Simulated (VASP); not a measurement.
**YTe: 7 runs along one coordinate**

System: YTe (2 atoms in the cell).
Method: Kohn-Sham DFT of a periodic cell, PBE, VASP PAW PBE potentials, recommended, no spin polarisation (VASP 6.6.1).

The 7 runs differ only in the geometry, by an even scaling of the cell at fixed fractional positions. The structure derives from an entry of the Crystallography Open Database.

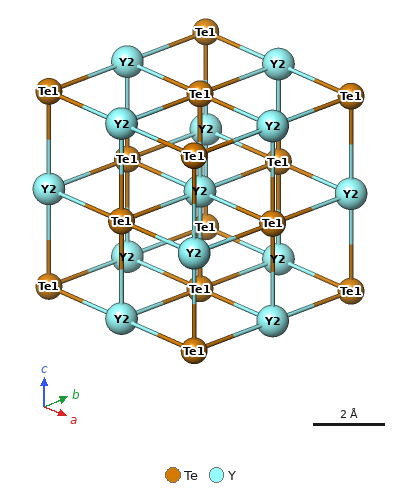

Figure 1. The structure of run 4 (ball-and-stick view of the cell 4 times as large as that of the calculation, set on its symmetry axes, seen at an oblique angle; atoms are numbered from 1 in the order of the input).

**INCAR of run 4**
```
SYSTEM = YTe
PREC     = Accurate       ! precision mode
ENCUT    = 520            ! plane-wave cutoff, eV
EDIFF    = 1E-7           ! SCF threshold, eV
ISMEAR   = -1             ! smearing method
SIGMA    = 0.05           ! smearing width, eV
LREAL    = .False.        ! projectors in reciprocal space
LASPH    = .True.         ! aspherical terms in the spheres
NELM     = 80             ! most SCF steps
ALGO     = Normal         ! electronic algorithm
ISIF     = 2              ! what is computed and relaxed
LWAVE    = .False.        ! write WAVECAR
LCHARG   = .False.        ! write CHGCAR
GGA      = PE             ! functional
NBANDS   = 16             ! bands
```

**KPOINTS of run 4**
```
Automatic mesh
0
Gamma
  8 8 8
  0 0 0
```

**POSCAR of run 4**
```
YTe
1.0
    0.0000000000      3.0400000000      3.0400000000
    3.0400000000      0.0000000000      3.0400000000
    3.0400000000      3.0400000000      0.0000000000
Te Y
1 1
Direct
    0.0000000000      0.0000000000      0.0000000000
    0.5000000000      0.5000000000      0.5000000000
```

Command:
```bash
cat potpaw_PBE.64/Te/POTCAR potpaw_PBE.64/Y_sv/POTCAR > POTCAR
mpirun -np 1 vasp_std > vasp.out
```

Run 3 has the same physical settings and fractional positions; its lattice vectors (Å) are:
```
   0.000000    3.019597    3.019597
   3.019597    0.000000    3.019597
   3.019597    3.019597    0.000000
```

**Results, with one run withheld**

| run | volume per atom (Å³) | free energy per atom, from the lowest run given (meV) | pressure (GPa) |
| --- | --- | --- | --- |
| 1 | 26.409 | 69.04 | 8.20 |
| 2 | 26.971 | 43.60 | 6.30 |
| 3 | 27.533 | ? | ? |
| 4 | 28.094 | 11.33 | 3.00 |
| 5 | 28.656 | 3.31 | 1.59 |
| 6 | 29.218 | 0.00 | 0.31 |
| 7 | 29.780 | 0.95 | −0.84 |

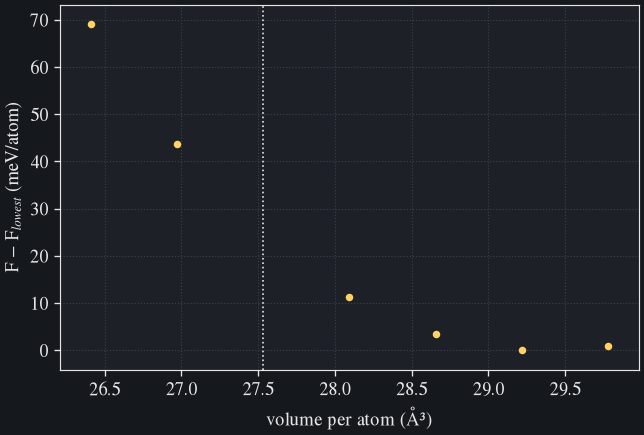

Figure 2. Free energy per atom of the runs given; the dotted line marks run 3.

What should run 3 give?

A cubic polynomial in V^(−2/3) (the Birch–Murnaghan form), fitted to the 6 runs given, misses them by at most 0.01 meV per atom. With x = V^(−2/3) − 0.10807 Å⁻², it reads F = 10.353 + 6991.8 x + 1.1682e+06 x² + 1.4726e+06 x³ (meV per atom). At run 3 it gives 24.56 meV per atom, and the run itself gives 24.57. The slope of the fit gives a pressure −dF/dV of 4.57 GPa there, and the run prints 4.57 GPa. The fit has its minimum at 29.366 Å³ per atom, where V d²F/dV² gives 61.8 GPa: the bulk modulus at this level, since symmetry fixes the shape and the positions.

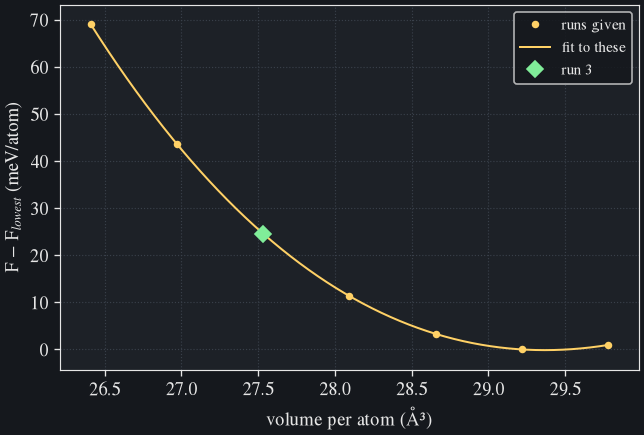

Figure 3. The fit and the withheld run.

**OSZICAR and lines of OUTCAR (run 3)**
```
N       E                     dE             d eps       ncg     rms          rms(c)
DAV:   1     0.586572001601E+02    0.58657E+02   -0.73310E+03   928   0.914E+02
DAV:   2    -0.867457064614E+01   -0.67332E+02   -0.63310E+02  1240   0.204E+02
DAV:   3    -0.125087646233E+02   -0.38342E+01   -0.38005E+01  1512   0.347E+01
DAV:   4    -0.126235347727E+02   -0.11477E+00   -0.11475E+00  1168   0.547E+00
DAV:   5    -0.126257024800E+02   -0.21677E-02   -0.21676E-02  1328   0.663E-01    0.241E+01
DAV:   6    -0.122139471006E+02    0.41176E+00   -0.54489E-01  1096   0.419E+00    0.169E+01
DAV:   7    -0.121817409745E+02    0.32206E-01   -0.44634E-01  1328   0.376E+00    0.279E+00
DAV:   8    -0.121610409659E+02    0.20700E-01   -0.11744E-01  1000   0.208E+00    0.331E-01
DAV:   9    -0.121607844893E+02    0.25648E-03   -0.57284E-03  1128   0.509E-01    0.253E-01
DAV:  10    -0.121605755825E+02    0.20891E-03   -0.56598E-04  1176   0.138E-01    0.183E-01
DAV:  11    -0.121605675978E+02    0.79847E-05   -0.10876E-04  1072   0.761E-02    0.693E-02
DAV:  12    -0.121605699129E+02   -0.23151E-05   -0.85968E-06  1224   0.183E-02    0.640E-02
DAV:  13    -0.121605700885E+02   -0.17564E-06   -0.11448E-05  1464   0.217E-02    0.129E-02
DAV:  14    -0.121605713696E+02   -0.12810E-05   -0.95365E-07  1520   0.628E-03    0.236E-02
DAV:  15    -0.121605698148E+02    0.15548E-05   -0.13097E-06  1304   0.746E-03    0.191E-03
DAV:  16    -0.121605696908E+02    0.12401E-06   -0.97000E-08   888   0.203E-03    0.705E-04
DAV:  17    -0.121605696994E+02   -0.85702E-08   -0.55621E-09   560   0.525E-04
   1 F= -.12160570E+02 E0= -.12153324E+02  d E =-.144920E-01
[... from OUTCAR:]
  free energy    TOTEN  =       -12.16056970 eV
  energy without entropy =      -12.14607770  energy(sigma->0) =      -12.15332370
 E-fermi :   7.2607     XC(G=0): -10.0351     alpha+bet :-12.0536
  free  energy   TOTEN  =       -12.1605696994 eV
  energy  without entropy=      -12.1460776984  energy(sigma->0) =      -12.15332370
```

Wall-clock times with 2 atoms in the input: PBE single point, 27 s; PBE equation of state (6 runs), 26 to 49 s each. They ran on one MPI rank of Intel Xeon Platinum 8488C (Sapphire Rapids). This isn't a like-for-like benchmark. The hosts were shared, so the times are rough.
